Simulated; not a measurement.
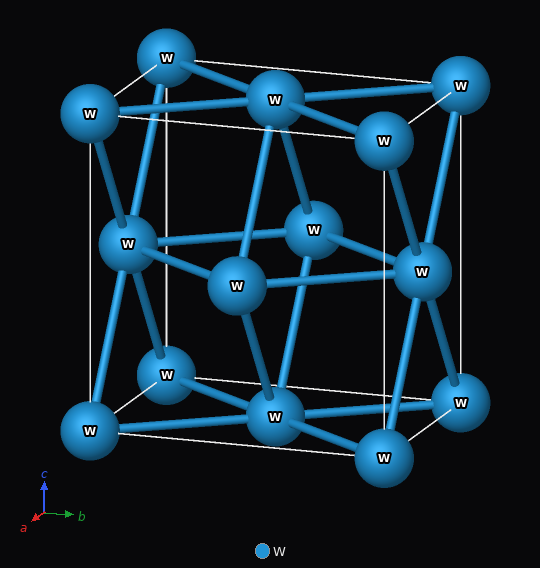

Ball-and-stick drawing of the structure, looking slightly off an axis. Lines trace the edges of the conventional unit cell.

Cell parameters: a = 3.195 Å, b = 4.405 Å, c = 4.631 Å, α = 90.00°, β = 90.00°, γ = 90.00°.

What is the number of atoms per cell?

4 (tungsten), counting shared atoms by their share.

What kind of lattice is this?

Face-centred orthorhombic.

Identify the space group.

Fmmm (No. 69), with W on 4a.

How far does the bonding extend?

The bonds build a three-dimensional framework.

Its origin is a measured structure from the Crystallography Open Database. The cell was then strained or its atoms displaced on purpose. It went into a calculation with the program.

At this level of theory the run's own cell isn't at rest (stretched, at -11 GPa), so its distances can differ from those at equilibrium, the more so the softer the solid.

Run time: the PBEsol single point behind this took 20 s of wall time on one thread of AMD EPYC (Zen 3), with a peak memory of 0.51 GiB. The host was shared, so the time is rough. The program was a development build.
